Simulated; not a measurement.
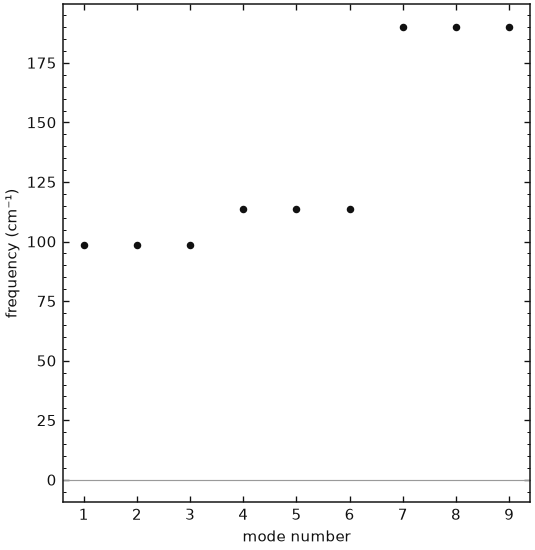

The plot gives the computed zone-centre optical phonon frequencies (the three acoustic modes are left out).

Method: harmonic phonon frequencies at the zone centre with atoms at rest in the given cell, without the long-range term of polar modes, the three translations left out, imaginary frequencies are negative; plane waves with PAW datasets, Γ-centred k mesh. Level: LDA, no spin polarisation.

Q: For which of these solids was it computed?
A. B₂W, P6/mmm (No. 191), 8.5 Å³/atom
B. SnPt₃, Pm-3m (No. 221), 15.5 Å³/atom
C. Sn₂Pt, Fm-3m (No. 225), 21.9 Å³/atom

A: B, SnPt₃: modes from 98.4 to 190.1 cm⁻¹. The others give: B₂W, modes from 234.3 to 874.6 cm⁻¹; Sn₂Pt, modes from 133.8 to 145.1 cm⁻¹.

For B₂W, limits of the calculation: metal sensitive to the k mesh.

For Sn₂Pt, limits of the calculation: metal sensitive to the k mesh.

For SnPt₃, limits of the calculation: metal sensitive to the k mesh.

Time and hardware: 3 timed runs behind this (LDA phonon) took 85 s to 4.6 min of wall time each, on one thread of Arm Neoverse V1 or Arm Neoverse V2. The hosts were shared, and the program was a development build.
